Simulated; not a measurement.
## What a change does: single-point calculation on YC2

System: YC2 (3 atoms in the cell).
Method of the first run: DFT PBE, scalar-relativistic, plane waves, PAW, no spin polarisation.

The structure was made by swapping elements on the sites of another compound; it need not be a known phase. Text and figures count atoms from 1; the logs count them from 0 in places.

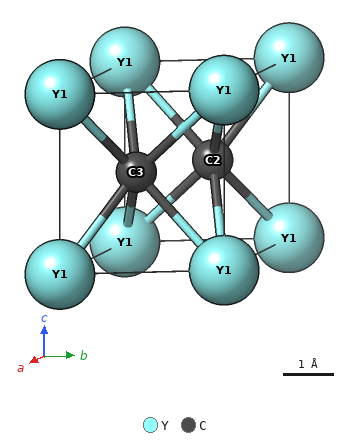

Fig. 1: The input geometry (ball-and-stick view of the cell of the calculation, seen slightly off an axis; atoms are numbered from 1 in the order of the input).

Input, the first run:
```yaml
crystal:
  lattice:
    - [3.3286726097, 0.0, 0.0]
    - [-1.6643363048, 2.8827150408, 0.0]
    - [0.0, 0.0, 3.709632932]
  atoms:
    - { symbol: "Y", position: [0.0, 0.0, 0.0] }
    - { symbol: C, position: [0.3333333333, 0.6666666667, 0.5] }
    - { symbol: C, position: [0.6666666667, 0.3333333333, 0.5] }
basis:
  ecutwfc: 420
kpoints:
  mp_grid: { grid: [15, 15, 12] }
hamiltonian:
  xc: pbe
scf:
  occupations: { method: gaussian, width: 0.1 }
output:
  forces: true
  stress: true
  eigenvalues: true
```

Command:
```bash
dft run input.yaml --threads 1 --pin off --max-ram 1331MiB --backend cpu --events-out ev --progress --plain --runs-dir out
```

Hardware: 1 thread of an x86-64 CPU, shared host.

Output, shortened to warnings, some set-up lines, iterations and results (the first run):
```
Basis set: ecut = 420 eV, 709 PW (Γ), exchange–correlation on 48×48×50 points (8 copies of the dense FFT grid, shifted against one another)
Symmetry: 24 space group operations
k-points: 189 of 2700
Initial density: superposition of atomic densities (neutral atoms: chi_scale 0, normalization atom), corrected by the library's trained network
[...]
SCF iter   1: F=—  HF=-4348.145449 eV  |F-HF|=—  |Δ(HF+E_count)|=         —  Δρ=4.57e-3  dr2=6.28e-3  ethr=1.77e-3  ⟨swp⟩=5.1  Hψ=12412  notcnv=0
SCF iter   2: F=—  HF=-4348.144087 eV  |F-HF|=—  |Δ(HF+E_count)|=   1.36e-3  Δρ=2.74e-3  dr2=2.72e-3  ethr=3.31e-5  ⟨swp⟩=2.1  Hψ=4921  notcnv=0
SCF iter   3: F=—  HF=-4348.143674 eV  |F-HF|=—  |Δ(HF+E_count)|=   4.13e-4  Δρ=4.52e-4  dr2=7.32e-5  ethr=1.43e-5  ⟨swp⟩=2.2  Hψ=3730  notcnv=0
SCF iter   4: F=—  HF=-4348.143632 eV  |F-HF|=—  |Δ(HF+E_count)|=   4.17e-5  Δρ=1.14e-4  dr2=3.59e-6  ethr=3.86e-7  ⟨swp⟩=2.2  Hψ=4282  notcnv=0
SCF iter   5: F=-4348.143631 eV  HF=-4348.143631 eV  |F-HF|=3.61e-8  |Δ(HF+E_count)|=   9.05e-7  Δρ=1.48e-5  dr2=7.49e-8  ethr=1.89e-8  ⟨swp⟩=2.0  Hψ=4270  notcnv=0
SCF iter   6: F=-4348.143631 eV  HF=-4348.143631 eV  |F-HF|=1.16e-9  |Δ(HF+E_count)|=   2.63e-9  Δρ=2.97e-6  dr2=2.46e-9  ethr=3.94e-10  ⟨swp⟩=2.8  Hψ=9433  notcnv=0
SCF 1 converged in 6 iterations: F = -4348.143631 eV  dr2 = 2.46e-9
SCF converged after 6 iterations
Free energy (F): -4348.143631 eV
Harris-Foulkes:  -4348.143631 eV  (|F-HF|=1.16e-9)
Internal energy: -4348.138418 eV  (E = F + TS)
E sigma→0 (E₀):  -4348.141025 eV
Entropy (-TS):   -0.005213 eV (-1.738 meV/atom)
Fermi energy:    13.500452 eV
--- Per-component energies (eV) ---
  E_band       = -30.239534
  E_kinetic    = 472.754397
  E_local      = -532.037618  (includes V_loc(G=0)·N_el)
  E_nonlocal   = 103.476703
  E_hartree    = 153.357679
  E_xc         = -268.980334
  E_vxc        = -317.725820  (∫ρ·V_xc dr)
  E_paw        = -3021.352459  (= ΣΔE_a)
  E_vpaw       = -63.421702  (= ΣTr[D̂ρ^β])
  E_aug_tail   = 0.000011  (compensation charges beyond the density's cutoff)
  E_ewald      = -1255.356797
  E_smearing   = -0.005213  (= −TS)
  E_closure    = -0.000000  (closes the sum)
  Σ components = -4348.143631   (vs F -4348.143631, Δ=0.00e0)
--- Forces (eV/Å), atoms counted from 1 ---
  atom   1  Y      0.00000000     0.00000000     0.00000000
  atom   2  C     -0.00000000     0.00000000     0.00000000
  atom   3  C      0.00000000    -0.00000000     0.00000000
  max |Σ_I F_I| component: 7.40e-17 eV/Å
--- Stress (GPa, compression-positive) ---
       -9.779398       0.000000       0.000000
        0.000000      -9.779398       0.000000
        0.000000       0.000000     -12.166777
  P = ⅓ Tr σ = -10.5752 GPa (-105.752 kbar)
```

The input of the second run differs as follows (lines with − go, lines with + come):
```diff
-  mp_grid: { grid: [15, 15, 12] }
+  mp_grid: { grid: [6, 6, 6] }
```

How does the second run compare with the first run?

The free energy of the second run is 11.5 meV per atom higher, which measures how much it depends on this numerical setting. The pressure goes from −10.58 to −10.97 GPa. The number of SCF iterations is the same. The irreducible k-points go from 189 to 28.

Output, shortened to warnings, some set-up lines, iterations and results (the second run):
```
Basis set: ecut = 420 eV, 709 PW (Γ), exchange–correlation on 48×48×50 points (8 copies of the dense FFT grid, shifted against one another)
Symmetry: 24 space group operations
k-points: 28 of 216
Initial density: superposition of atomic densities (neutral atoms: chi_scale 0, normalization atom), corrected by the library's trained network
[...]
SCF iter   1: F=—  HF=-4348.110134 eV  |F-HF|=—  |Δ(HF+E_count)|=         —  Δρ=4.74e-3  dr2=6.69e-3  ethr=1.77e-3  ⟨swp⟩=5.1  Hψ=1854  notcnv=0
SCF iter   2: F=—  HF=-4348.108970 eV  |F-HF|=—  |Δ(HF+E_count)|=   1.16e-3  Δρ=2.08e-3  dr2=6.70e-4  ethr=3.52e-5  ⟨swp⟩=1.6  Hψ=668  notcnv=0
SCF iter   3: F=—  HF=-4348.109188 eV  |F-HF|=—  |Δ(HF+E_count)|=   2.17e-4  Δρ=5.20e-4  dr2=4.10e-5  ethr=3.53e-6  ⟨swp⟩=2.1  Hψ=603  notcnv=0
SCF iter   4: F=—  HF=-4348.109189 eV  |F-HF|=—  |Δ(HF+E_count)|=   1.67e-6  Δρ=5.61e-5  dr2=3.03e-7  ethr=2.16e-7  ⟨swp⟩=2.5  Hψ=658  notcnv=0
SCF iter   5: F=-4348.109190 eV  HF=-4348.109190 eV  |F-HF|=1.46e-8  |Δ(HF+E_count)|=   3.80e-7  Δρ=1.26e-5  dr2=1.51e-8  ethr=1.60e-9  ⟨swp⟩=2.8  Hψ=664  notcnv=0
SCF iter   6: F=-4348.109190 eV  HF=-4348.109190 eV  |F-HF|=1.18e-11  |Δ(HF+E_count)|=   1.65e-8  Δρ=5.09e-7  dr2=7.64e-11  ethr=7.97e-11  ⟨swp⟩=2.5  Hψ=1290  notcnv=0
SCF 1 converged in 6 iterations: F = -4348.109190 eV  dr2 = 7.64e-11
SCF converged after 6 iterations
Free energy (F): -4348.109190 eV
Harris-Foulkes:  -4348.109190 eV  (|F-HF|=1.18e-11)
Internal energy: -4348.098812 eV  (E = F + TS)
E sigma→0 (E₀):  -4348.104001 eV
Entropy (-TS):   -0.010378 eV (-3.459 meV/atom)
Fermi energy:    13.516070 eV
--- Per-component energies (eV) ---
  E_band       = -30.187268
  E_kinetic    = 472.746011
  E_local      = -532.035412  (includes V_loc(G=0)·N_el)
  E_nonlocal   = 103.478502
  E_hartree    = 153.358984
  E_xc         = -268.919437
  E_vxc        = -317.651288  (∫ρ·V_xc dr)
  E_paw        = -3021.370674  (= ΣΔE_a)
  E_vpaw       = -63.443038  (= ΣTr[D̂ρ^β])
  E_aug_tail   = 0.000011  (compensation charges beyond the density's cutoff)
  E_ewald      = -1255.356797
  E_smearing   = -0.010378  (= −TS)
  E_closure    = -0.000000  (closes the sum)
  Σ components = -4348.109190   (vs F -4348.109190, Δ=0.00e0)
--- Forces (eV/Å), atoms counted from 1 ---
  atom   1  Y      0.00000000     0.00000000     0.00000000
  atom   2  C     -0.00000000     0.00000000     0.00000000
  atom   3  C      0.00000000    -0.00000000     0.00000000
  max |Σ_I F_I| component: 7.40e-17 eV/Å
--- Stress (GPa, compression-positive) ---
      -10.744961      -0.000000       0.000000
        0.000000     -10.744961       0.000000
        0.000000       0.000000     -11.428188
  P = ⅓ Tr σ = -10.9727 GPa (-109.727 kbar)
```

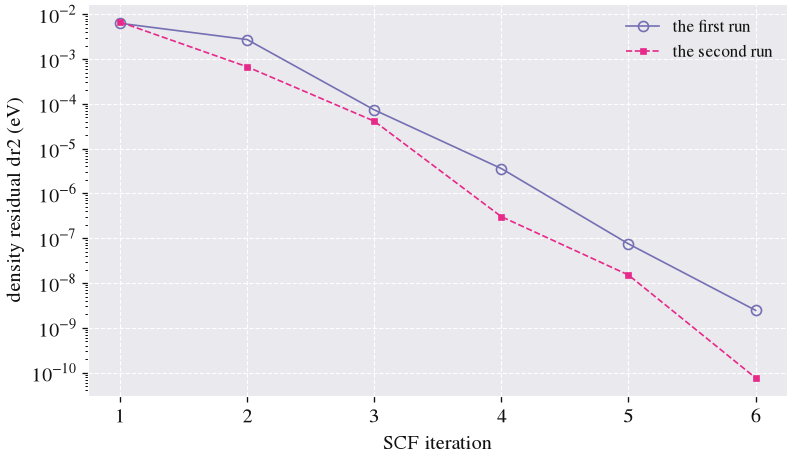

Fig. 2: Convergence of the two runs: density residual dr2 against the SCF iteration. The first run takes 6 iterations in all, and the second run takes 6.

The two runs side by side:

```tsv
quantity	the first run	the second run
outcome	converged	converged
free energy per atom (eV)	−1449.3812	−1449.3697
energy per atom, smearing taken to zero (eV)	−1449.3803	−1449.3680
gap on the mesh (eV)	0.00	0.00
pressure (GPa)	−10.58	−10.97
largest force (eV/Å)	0.000	0.000
SCF iterations	6	6
irreducible k-points	189	28
plane waves at Γ	709	709
wall time (shared host)	12 s	2.2 s
```

For the first run: The cell is under a tension of 10.6 GPa at this level, so it is not at its volume of zero pressure. For the second run: The cell is under a tension of 11.0 GPa at this level, so it is not at its volume of zero pressure.
